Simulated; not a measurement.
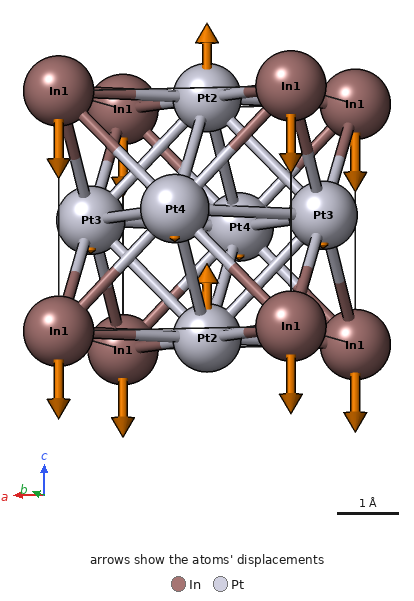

Normal modes of crystalline InPt3, at the zone centre. The optical levels lie at 105 (×3), 119 (×3), 191 (×3) cm⁻¹. One mode is drawn. The orange arrows give the relative displacements of the atoms. Style: ball-and-stick. Shown: the cell of the calculation, from a free direction.

These are results of DFT LDA, scalar-relativistic, plane waves, PAW, not measurements. Settings: plane-wave cutoff 420 eV; k-point mesh 10 × 10 × 10; occupations fermi dirac; smearing width 0.15 eV; no spin polarisation.

The frequencies depend somewhat on the k-mesh and the smearing.

> Which of these frequencies is the drawn mode's?

The level at 119 cm⁻¹. This is the T₁u mode (triply degenerate; one member of the set is drawn), optical level 2 of 3, counted from below, infrared-active by symmetry. All motion is along c; the kinetic energy is shared as Pt 52 %, In 48 %. In this calculation the crystal has no gap, so free carriers would screen its infrared response.

Timing: a run of the LDA phonon calculation behind this needed 2.1 min of wall time on one thread of Intel Xeon Platinum 8375C (Ice Lake), with a peak memory of 1.8 GiB. The host was shared, so the time is rough. The program was a development build.
